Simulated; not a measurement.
System: Ni, space group Im-3m (No. 229).

Starting cell:
```
CELL_PARAMETERS angstrom
-1.37754 1.37754 -1.37754
-1.37754 -1.37754 1.37754
0.00000 8.26523 8.26523
ATOMIC_POSITIONS crystal
Ni 0.00000 0.00000 0.91665
Ni 0.50000 0.50000 0.08332
Ni 0.00000 0.00000 0.24998
Ni 0.50000 0.50000 0.41665
Ni 0.00000 0.00000 0.58332
Ni 0.50000 0.50000 0.74998
```

How it was computed, with an electronic-structure code: rigid opening of a crystal across a plane by lengthening cell vector c along the normal, one cut a cell, unrelaxed, by plane-wave density functional theory with PAW datasets, free energies less that of the undisturbed cell; scalar-relativistic. Level: PBEsol, collinear spin.

wave cutoff 420 eV; k mesh 26×26×5; occupations Gaussian; smearing width 0.15 eV; k shift (0, 0, 0) (mesh steps); start relaxed; height of the cut 0 (fraction of cell vector c).

Describe the result: the separation energy against opening. The opening takes the values 0.0, 0.5, 1.0, 3.0 Å.

The separation energy rises from 0.0 mJ/m² at opening 0.0 Å to 4557.3 mJ/m² at 3.0 Å.

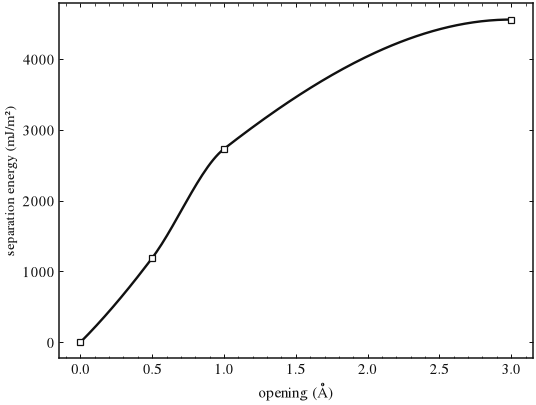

Keep in mind: state may not be the lowest.

Cost: 4 of the runs behind this (PBEsol single point; inputs of 6 atoms) needed 3.9 to 7.5 min of wall time each, on 2 threads of Arm Neoverse V1. Launch command: `dft run input.yaml --threads 2 --pin off --max-ram 5120MiB --backend cpu --events-out ev --progress --plain --runs-dir out`. The hosts were shared with other jobs. The program was a development build.
